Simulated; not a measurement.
The compound is MgS (space group Fm-3m, No. 225), taken as the geometry relaxed with the program, DFT, LDA, plane waves, PAW.

```cif
data_structure
_symmetry_space_group_name_H-M 'Fm-3m'
_symmetry_Int_Tables_number 225
_cell_length_a 5.1292
_cell_length_b 5.1292
_cell_length_c 5.1292
_cell_angle_alpha 90.000
_cell_angle_beta 90.000
_cell_angle_gamma 90.000
_cell_volume 134.94
loop_
_atom_site_label
_atom_site_type_symbol
_atom_site_symmetry_multiplicity
_atom_site_Wyckoff_symbol
_atom_site_fract_x
_atom_site_fract_y
_atom_site_fract_z
_atom_site_occupancy
Mg1 Mg 4 a 0.00000 0.00000 0.00000 1
S1 S 4 b 0.50000 0.00000 0.00000 1
```

Describe the stacking along [111], naming the columns A, B, C as they first turn up.

Mg(A) – S(B) – Mg(C) – S(A) – Mg(B) – S(C) (six layers in 8.88 Å).

S layers alone: BAC, the cubic close-packed type.

Mg: three octahedral sites (per hexagonal cell).

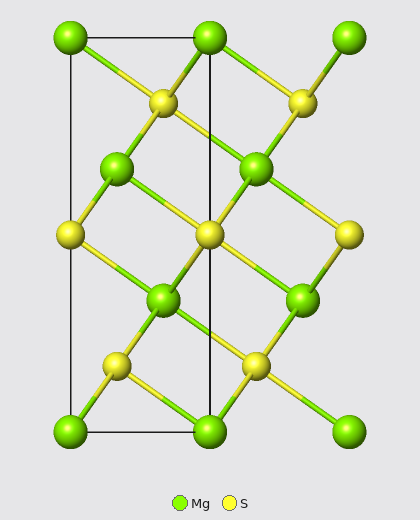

The picture looks along a close-packed row of the hexagonal mesh; [111] points upwards. Every atom sits on one of the three columns of the mesh; call them A, B, C in the order in which they first turn up. The box is the hexagonal cell of the face-centred cubic lattice. The sequence starts with the first layer at or above the cell's origin.

Cost: the LDA relaxation behind this (2 atoms in its input) took 1.8 s on 2 threads of AMD EPYC 7R13 (Zen 3), with a peak memory of 0.42 GiB. Command: `dft run input.yaml --threads 2 --pin off --max-ram 29491MiB --backend cpu --events-out ev --progress --plain --runs-dir out`. The host was shared, and the program was a development build.
